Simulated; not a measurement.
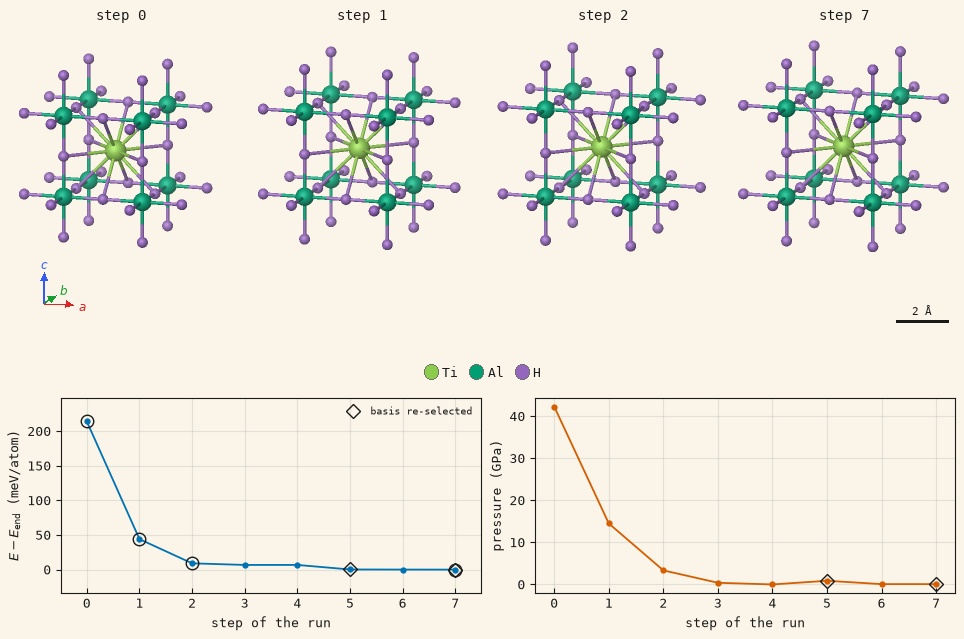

Frames of a relaxation of a crystal of TiAlH3 (set up in Pm-3m) (coarse preliminary run), marked on the history of the run. The picture is a ball-and-stick view of the cell of the calculation, seen slightly off an axis.

Case: 3 H put on empty site 1 of 1 host cells, relaxed.

Theory: DFT PBE, scalar-relativistic, plane waves, PAW. Settings: plane-wave cutoff 420 eV; k-point mesh 6 × 6 × 6; occupations gaussian; smearing width 0.1 eV; no spin polarisation; cell and atoms relaxed; force threshold 0.0325 eV/Å; at most 70 steps.

Question: What happens along the run?

Answer: After 5 accepted moves (7 points after the start) the energy has fallen by 214 meV per atom. All forces vanish by symmetry, so only the cell relaxes. Pressure: 42.28 GPa at the start and 0.08 GPa at the end. At 2 points the geometry stayed and the basis and grid were re-selected for the new cell (energy shift of 6.6 meV per atom at most each time). No atom moves by more than 0.005 Å relative to the cell. The volume changes by +31.1 %, with a = b = c 3.187 → 3.488 Å (+9.5 %). Some distances before and after: Ti–Ti 3.187 → 3.488 Å, Al–Ti 2.760 → 3.020 Å, H–Ti 2.253 → 2.466 Å, Al–H 1.593 → 1.744 Å. The space group stays Pm-3m (No. 221). The run took 5.3 s on 2 threads of Arm Neoverse V1 (shared host), peak memory 0.3 GiB. Energy changes below include the shifts from bases selected anew. From step 0 to 1: volume +15.7 %, energy −170 meV per atom. From step 1 to 2: volume +8.9 %, energy −35.0 meV per atom. From step 2 to 7: volume +4.0 %, energy −9.1 meV per atom.

```json
{"step": "0", "E − E(0), meV/atom": "0.00", "pressure, GPa": "42.28", "volume, Å³/atom": "6.471", "note": ""}
{"step": "1", "E − E(0), meV/atom": "-170.02", "pressure, GPa": "14.50", "volume, Å³/atom": "7.489", "note": ""}
{"step": "2", "E − E(0), meV/atom": "-204.98", "pressure, GPa": "3.34", "volume, Å³/atom": "8.158", "note": ""}
{"step": "3", "E − E(0), meV/atom": "-207.28", "pressure, GPa": "0.40", "volume, Å³/atom": "8.382", "note": ""}
{"step": "4", "E − E(0), meV/atom": "-207.29", "pressure, GPa": "0.00", "volume, Å³/atom": "8.414", "note": ""}
{"step": "5", "E − E(0), meV/atom": "-213.85", "pressure, GPa": "0.87", "volume, Å³/atom": "8.414", "note": "same geometry, new basis"}
{"step": "6", "E − E(0), meV/atom": "-213.99", "pressure, GPa": "0.08", "volume, Å³/atom": "8.485", "note": ""}
{"step": "7", "E − E(0), meV/atom": "-214.06", "pressure, GPa": "0.08", "volume, Å³/atom": "8.485", "note": "same geometry, new basis"}
```
